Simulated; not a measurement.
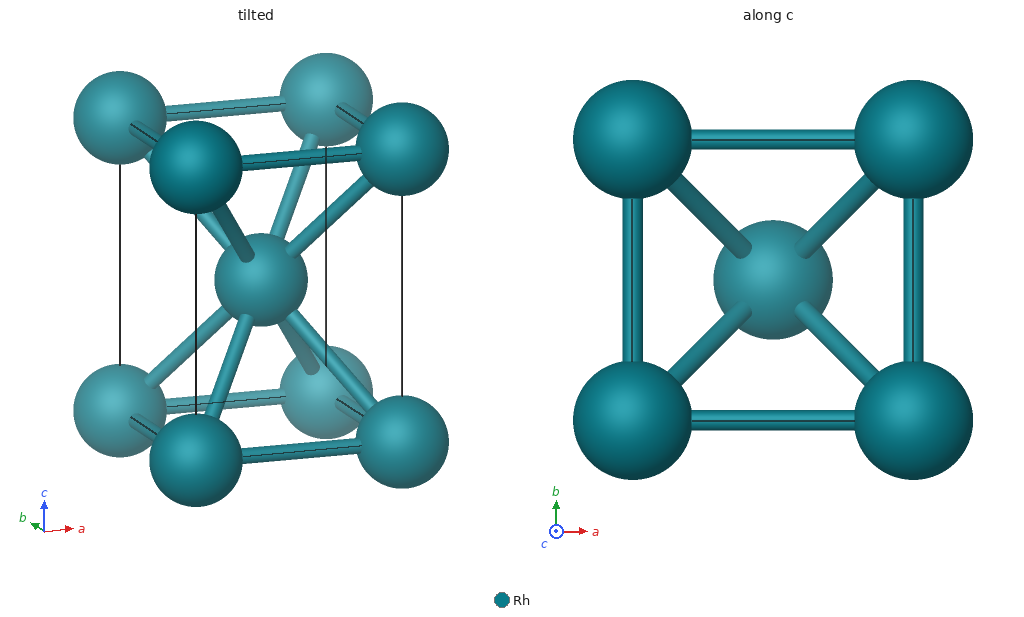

Crystal structure, ball-and-stick style, seen slightly off an axis and along the c axis. One conventional unit cell is outlined, and atoms on its boundary appear in each equivalent place.

Describe this structure.

- The element is rhodium.
- The atoms follow space group I4/mmm (No. 139); the Bravais lattice is body-centred tetragonal.
- The cell holds two atoms.
- Around each Rh lie twelve Rh in a cuboctahedral arrangement.
- The bonds build a three-dimensional framework.

Its origin is a structure as deposited in the Crystallography Open Database. The cell was then strained or its atoms displaced on purpose. It was run through an electronic-structure code as a DFT input.

At this level of theory the cell isn't at rest (stretched, at -9 GPa), so its distances can differ from those at equilibrium, the more so the softer the solid.

Time and hardware: the PBE single point behind this needed 13 s of wall time on one thread (processor not recorded). The program was a development build.
